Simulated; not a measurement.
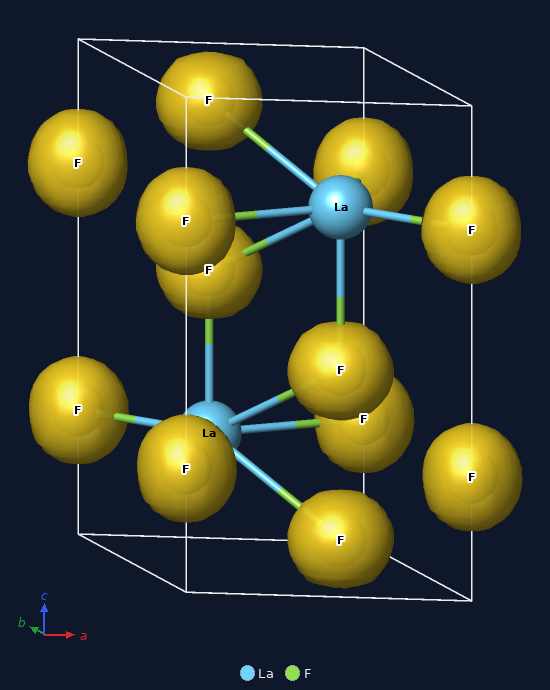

Figure. LaF3. Isosurface of the ELF at 0.75 (yellow), seen slightly off an axis. Core shells and regions of very low density are left out. Sticks mark near contacts.

Space group P6₃/mmc; a structure taken from a database or generated by program, which may or may not match a known phase.

Theory: DFT PBE, scalar-relativistic, plane waves, PAW.

Core electrons are frozen (PAW), and the valence fields are smoothed inside the atomic spheres.

```cif
data_structure
_symmetry_space_group_name_H-M 'P 1'
_symmetry_Int_Tables_number 1
_cell_length_a 4.1983
_cell_length_b 4.1983
_cell_length_c 7.3846
_cell_angle_alpha 90.000
_cell_angle_beta 90.000
_cell_angle_gamma 120.000
_cell_volume 112.72
loop_
_atom_site_label
_atom_site_type_symbol
_atom_site_fract_x
_atom_site_fract_y
_atom_site_fract_z
_atom_site_occupancy
La1 La 0.33333 0.66667 0.25000 1
La2 La 0.66667 0.33333 0.75000 1
F1 F 0.00000 0.00000 0.25000 1
F2 F 0.00000 0.00000 0.75000 1
F3 F 0.33333 0.66667 0.57845 1
F4 F 0.66667 0.33333 0.07845 1
F5 F 0.33333 0.66667 0.92155 1
F6 F 0.66667 0.33333 0.42155 1
```

Q: Identify the bonds, lone pairs and shells in this picture.

A: At this value the surface marks out six regions wrapped around F (the valence shell of each), counted in one cell of 8 atoms. Any copies at cell faces, edges or corners count once. Along the contacts the grid gives the following. La–F (2.42 Å): the ELF is about 0.25 at the midpoint and 0.10 at its lowest between the atoms; a largely ionic contact. La–F (2.73 Å): the ELF is about 0.10 at the midpoint: an ionic contact with no shared pair.

Run time: a run of the PBE cell relaxation behind this (8 atoms in its input) took 14 s of wall time on one thread of Intel Xeon 6975P-C (Granite Rapids), with a peak memory of 0.44 GiB. The command was `dft run input.yaml --threads 1 --pin off --max-ram 2560MiB --backend cpu --events-out ev --progress --plain --runs-dir out`. The host was shared, so the time is rough. The program was a development build.
